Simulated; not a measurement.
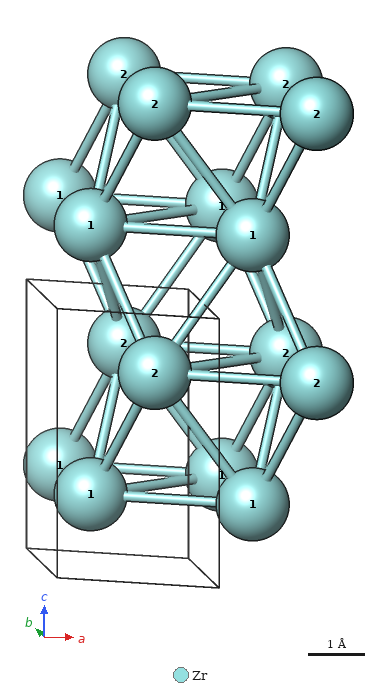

This is a symmetric starting cell of Zr (made from another compound by putting Zr in place of Ti). Style: ball-and-stick. Shown: the cell of the calculation, repeated 2 × 2 × 2 with one cell outlined, slightly off an axis.

Method: DFT PBE, scalar-relativistic, plane waves, PAW. Set-up: plane-wave cutoff 420 eV; k-point mesh 15 × 15 × 8; occupations gaussian; smearing width 0.1 eV; no spin polarisation.

Now this is done to it. All lengths are scaled by +1.2 % (volume +3.6 %), the atoms keeping their fractional coordinates. No relaxation follows. The starting cell wasn't computed here and needn't be at equilibrium, so the pressure needn't be due to the change alone.

Q: What does the calculation give for the changed structure?

A: Near-neighbour distances before and after: Zr–Zr 3.116 → 3.153 Å, Zr–Zr 3.060 → 3.096 Å. The space group stays P6_3/mmc (No. 194). The pressure is 8.8 GPa (not all of it need come from the change, since the unchanged cell can be under pressure at this level too). The principal stresses (compression positive) are 10.0 GPa along c and 8.2 GPa across it. All forces vanish by symmetry.

The PBE single point behind this (2 atoms in its input) needed 5.8 s of wall time on one thread (processor not recorded). The program was a development build.
